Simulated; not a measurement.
System: SnO (slab).

The calculation's input:

```
crystal:
  lattice:
    - [3.8201527579, 0.000295458, 0.0]
    - [-0.000314546, 3.8201527564, 0.0]
    - [0.0, 0.0, 22.2260749779]
  atoms:
    - { symbol: Sn, position: [0.9999453016, 0.9999453016, 0.2024648978] }
    - { symbol: O, position: [0.9999461181, 0.4999461181, 0.2556240249] }
    - { symbol: O, position: [0.4999461181, 0.9999461181, 0.2556240249] }
    - { symbol: Sn, position: [0.4999453016, 0.4999453016, 0.308783152] }
    - { symbol: Sn, position: [0.4999453016, 0.4999453016, 0.49775039] }
    - { symbol: O, position: [0.4999461181, -5.38819e-05, 0.5509095171] }
    - { symbol: O, position: [-5.38819e-05, 0.4999461181, 0.5509095171] }
    - { symbol: Sn, position: [-5.46984e-05, -5.46984e-05, 0.6040686442] }
basis:
  ecutwfc: 420
kpoints:
  mp_grid: { grid: [7, 7, 1] }
hamiltonian:
  xc: pbe
  pseudopotentials: { kind: paw, paw: { folder: soft_1 } }
  dispersion: d3bj
scf:
  occupations: { method: gaussian, width: 0.05 }
output:
  forces: true
  eigenvalues: true
  write_density: true
  write_potential: true
  elf: true
  volumetric_format: npy
efield:
  axis: 3
  dipole_correction: true
  ramp_width: 0.04
```

Launched as:

```sh
dft run input.yaml --threads 2 --pin off --max-ram 6144MiB --backend cpu --events-out ev --progress --plain --runs-dir out
```

PAW files of the earlier set (soft_1).

All numbers below come from DFT PBE+D3(BJ), scalar-relativistic, plane waves, PAW.

**What will maps of the valence pseudo-density and electron localisation function show?**

Sn–O (2.25 Å): ρ is about 0.44 e/Å³ halfway; the ELF peaks at about 0.85 in the valence shell of O, 0.6 Å from its nucleus, and is about 0.20 at the midpoint (no shared electron pair shows on this line).

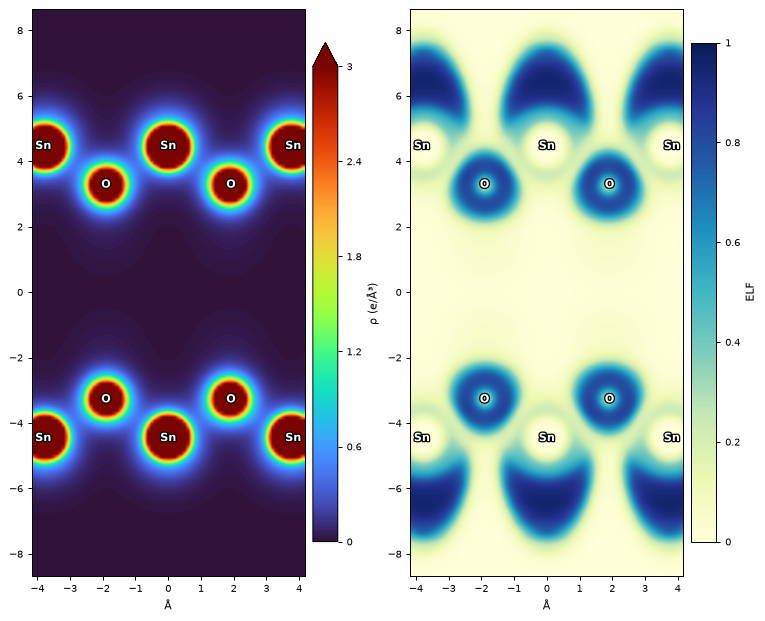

Computed valence pseudo-density and electron localisation function on the (010) plane of the calculation cell, a cut from vacuum to vacuum, in this order. 

Run time: a run of the PBE+D3(BJ) single point behind this (8 atoms in its input) took 12 s of wall time on 2 threads of Arm Neoverse V1, with a peak memory of 0.55 GiB. The host was shared, and the program was a development build.
